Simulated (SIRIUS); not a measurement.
## Energy of Ta along an even scaling of the cell

System: Ta (Fm-3m, 1 atom in the cell).
Method: Kohn-Sham DFT of a periodic cell, PBEsol, dojo-sr-pbesol-0.4.1-standard, no spin polarisation (SIRIUS 7.10.0).

The 7 runs differ only in the geometry, by an even scaling of the cell at fixed fractional positions. The structure derives from an entry of the Crystallography Open Database.

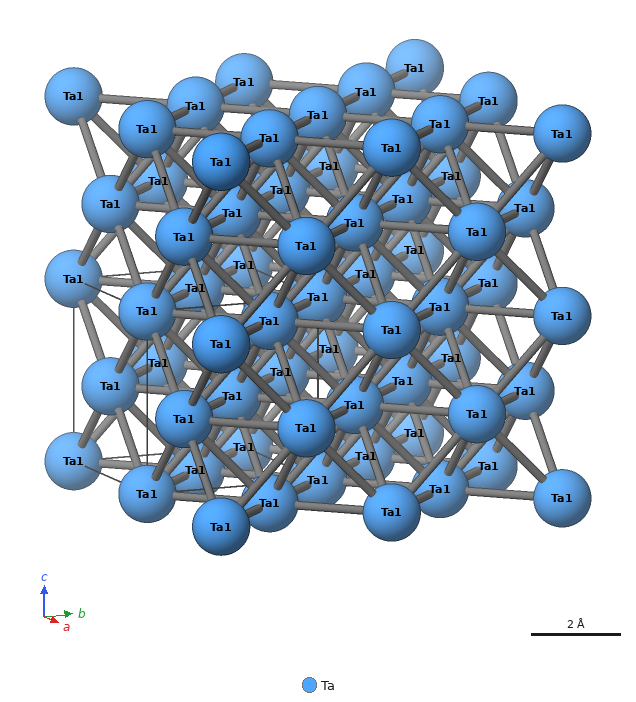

Figure 1. The structure of run 4 (ball-and-stick view of the cell 4 times as large as that of the calculation, set on its symmetry axes, repeated 2 × 2 × 2, seen slightly off an axis; atoms are numbered from 1 in the order of the input). An atom can appear more than once, as a periodic image.

## Input of run 4
```
{
  "control": {
    "processing_unit": "cpu",
    "verbosity": 2,
    "num_bands_to_print": 13,
    "print_forces": true,
    "print_stress": true
  },
  "parameters": {
    "electronic_structure_method": "pseudopotential",
    "xc_functionals": ["XC_GGA_X_PBE_SOL", "XC_GGA_C_PBE_SOL"],
    "gk_cutoff": 7.7,
    "pw_cutoff": 15.4,
    "ngridk": [11, 11, 11],
    "shiftk": [0, 0, 0],
    "smearing": "fermi_dirac",
    "smearing_width": 0.0018374661,
    "num_bands": 13,
    "num_mag_dims": 0,
    "num_dft_iter": 100,
    "energy_tol": 1e-08,
    "density_tol": 1e-06
  },
  "iterative_solver": {
    "type": "davidson",
    "min_tolerance": 1e-09,
    "tolerance_scale": [0.1, 0.25]
  },
  "mixer": {
    "type": "anderson",
    "beta": 0.7,
    "max_history": 8
  },
  "settings": {
    "tol_ne": 1e-10,
    "pseudo_grid_cutoff": 6.5
  },
  "unit_cell": {
    "lattice_vectors": [
      [0.0, 3.98732212296, 3.98732212296],
      [3.98732212296, 0.0, 3.98732212296],
      [3.98732212296, 3.98732212296, 0.0]
    ],
    "atom_coordinate_units": "lattice",
    "atom_types": ["Ta"],
    "atom_files": {
      "Ta": "Ta.json"
    },
    "atoms": {
      "Ta": [
        [0.0, 0.0, 0.0]
      ]
    }
  }
}
```

Command:
```bash
upf_to_json Ta.upf
OMP_NUM_THREADS=1 sirius.scf --input=sirius.json --output=out.json --task=0
```

Run 2 differs from it as follows:
```diff
-      [0.0, 3.98732212296, 3.98732212296],
-      [3.98732212296, 0.0, 3.98732212296],
-      [3.98732212296, 3.98732212296, 0.0]
+      [0.0, 3.93343278549, 3.93343278549],
+      [3.93343278549, 0.0, 3.93343278549],
+      [3.93343278549, 3.93343278549, 0.0]
```

## Results, with one run withheld

```tsv
run	volume per atom (Å³)	free energy per atom, from the lowest run given (meV)	pressure (GPa)
1	17.661	11.57	6.88
2	18.036	?	?
3	18.412	0.00	−1.71
4	18.788	8.47	−5.47
5	19.164	25.35	−8.90
6	19.539	49.93	−12.02
7	19.915	81.49	−14.87
```

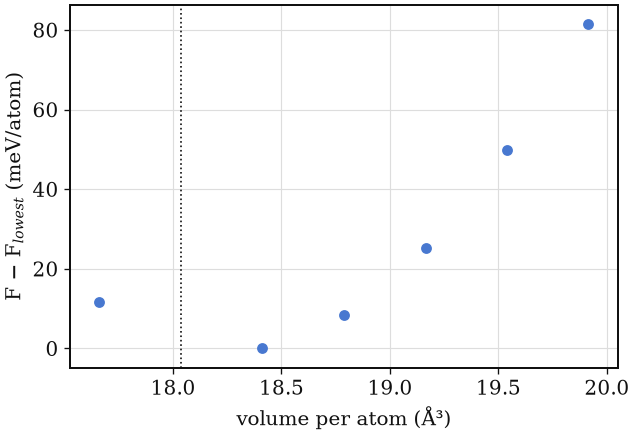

Figure 2. Free energy per atom of the runs given; the dotted line marks run 2.

Fit the runs given and predict run 2.

A cubic polynomial in V^(−2/3) (the Birch–Murnaghan form), fitted to the 6 runs given, misses them by at most 0.03 meV per atom. With x = V^(−2/3) − 0.14099 Å⁻², it reads F = 12.231 − 8051.1 x + 1.2448e+06 x² − 2.3257e+06 x³ (meV per atom). At run 2 it gives 0.74 meV per atom, and the run itself gives 0.75. The slope of the fit gives a pressure −dF/dV of 2.41 GPa there, and the run prints 2.39 GPa. The fit has its minimum at 18.252 Å³ per atom, where V d²F/dV² gives 198 GPa: the bulk modulus at this level, since symmetry fixes the shape and the positions.

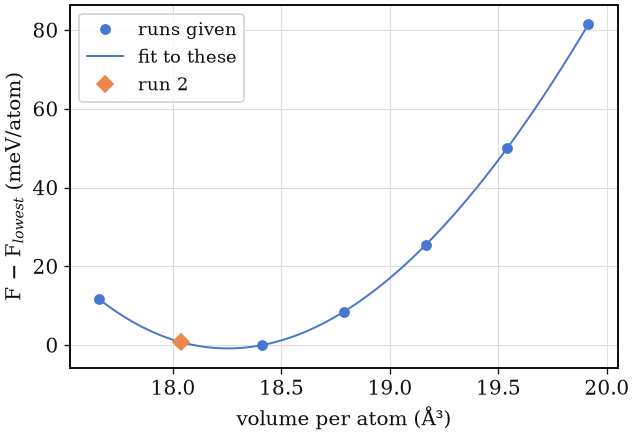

Figure 3. The fit and the withheld run.

## Some lines of the output (run 2)
```
[...]
[find] Free energy (E-TS)             :     -65.07175074 (Ha),    -130.14350148 (Ry)
[find] Efermi                         :       0.68637607
[find] Total energy                   :     -65.07132349 (Ha),    -130.14264697 (Ry)
[find] Free energy (E-TS)             :     -65.07175112 (Ha),    -130.14350224 (Ry)
[find] Efermi                         :       0.68638904
[find] Total energy                   :     -65.07132353 (Ha),    -130.14264707 (Ry)
[find] Free energy (E-TS)             :     -65.07175117 (Ha),    -130.14350234 (Ry)
[find] Efermi                         :       0.68639193
[find] Total energy                   :     -65.07132355 (Ha),    -130.14264710 (Ry)
[find] Free energy (E-TS)             :     -65.07175118 (Ha),    -130.14350235 (Ry)
[find] Efermi                         :       0.68639412
[find] Efermi                         :       0.68639401
[find] Efermi                         :       0.68639424
[find] Efermi                         :       0.68639419
```

Notes: Spin–orbit coupling is left out, which matters for Ta.

Timing: 7 timed runs behind this (PBEsol single point) took 12 to 14 s of wall time each (median 14 s), on one thread of Arm Neoverse V2. The hosts were shared with other jobs, which can slow a run.
